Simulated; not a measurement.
TaN

```
Ta N
1.0
     4.65538   -2.68779    0.00000
     1.55179    2.68779    0.00000
    -0.77590    0.44796   12.02010
Ta N
8 8
Direct
  0.98644 0.50000 0.91863
  0.48644 0.00000 0.91863
  0.90310 0.50000 0.41863
  0.40310 0.00000 0.41863
  0.69477 0.00000 0.16863
  0.19477 0.50000 0.16863
  0.77810 0.00000 0.66863
  0.27810 0.50000 0.66863
  0.84690 0.50000 0.08137
  0.34690 0.00000 0.08137
  0.93023 0.50000 0.58137
  0.43023 0.00000 0.58137
  0.72190 0.00000 0.33137
  0.22190 0.50000 0.33137
  0.80523 0.00000 0.83137
  0.30523 0.50000 0.83137
```

Space group Cm; not relaxed (largest force 2.0 eV/Å); computed pressure about −3 GPa in this cell.

Theory: DFT LDA, scalar-relativistic, plane waves, PAW.

In a PAW calculation such maps are meaningful between the atoms, not at the nuclei.

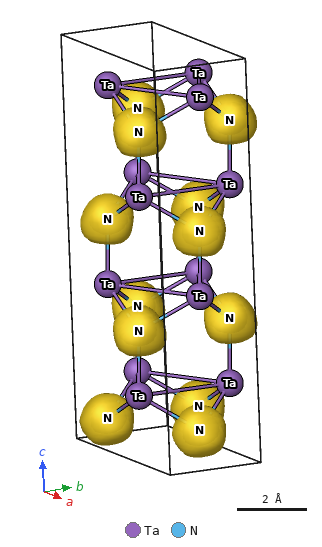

Figure 1. Isosurface of the electron localisation function at 0.75 (yellow), seen at an oblique angle. Only the valence region is drawn (cores and ρ < 0.01 e/Å³ removed). Sticks mark near contacts.

What do the ELF domains correspond to?

Answer. The surface consists of eight regions wrapped around N (the valence shell of each), counted in one cell of 16 atoms. Any copies at cell faces, edges or corners count once. Profiles from the grid: Ta–N (1.96 Å): the ELF peaks at about 0.85 in the valence shell of N, 0.6 Å from its nucleus, and drops to about 0.30 between the two atoms. Ta–Ta (3.10 Å): the ELF is about 0.30 at the midpoint.

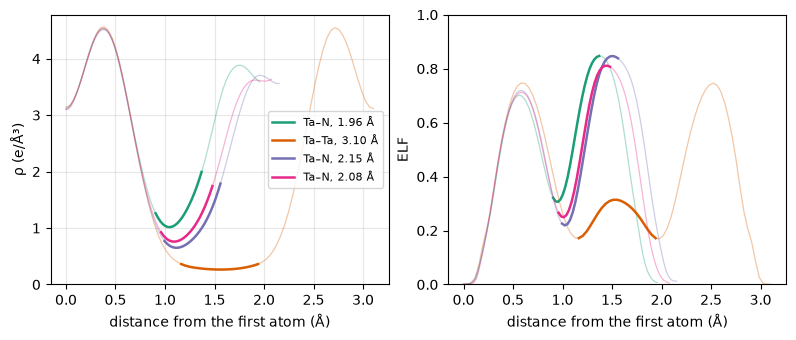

Figure 2. Valence pseudo-density and ELF along straight lines between neighbouring atoms. Thin, pale parts lie inside the atomic spheres.

What can be read from the curves?

Answer. Ta–N (1.96 Å): the density is about 1.1 e/Å³ at the midpoint; the ELF peaks at about 0.85 in the valence shell of N, 0.6 Å from its nucleus, and drops to about 0.30 between the two atoms.
Ta–Ta (3.10 Å): ρ at the midpoint is about 0.26 e/Å³; the ELF is about 0.30 at the midpoint.
Ta–N (2.15 Å): the density is about 0.66 e/Å³ at the midpoint; the ELF peaks at about 0.85 in the valence shell of N, 0.6 Å from its nucleus, and is about 0.25 at the midpoint (no localised pair shows between them).
Ta–N (2.08 Å): ρ at the midpoint is about 0.78 e/Å³; the ELF peaks at about 0.80 in the valence shell of N, 0.6 Å from its nucleus, and drops to about 0.25 between the two atoms (no localised pair shows between them).

Does the calculation give a band gap?

Answer. It has no gap at the Fermi level in this calculation; for some compounds with open d or f shells that is a failure of the functional, or of the magnetic order tried, and not a property.

Time and hardware: the LDA single point behind this (8 atoms in its input) took 30 s of wall time on 4 threads of Intel Xeon 6975P-C (Granite Rapids), with a peak memory of 1.7 GiB. The command was `dft run input.yaml --threads 4 --pin off --max-ram 8192MiB --backend cpu --events-out ev --progress --plain --runs-dir out`. The host was shared, so the time is rough. The program was a development build.
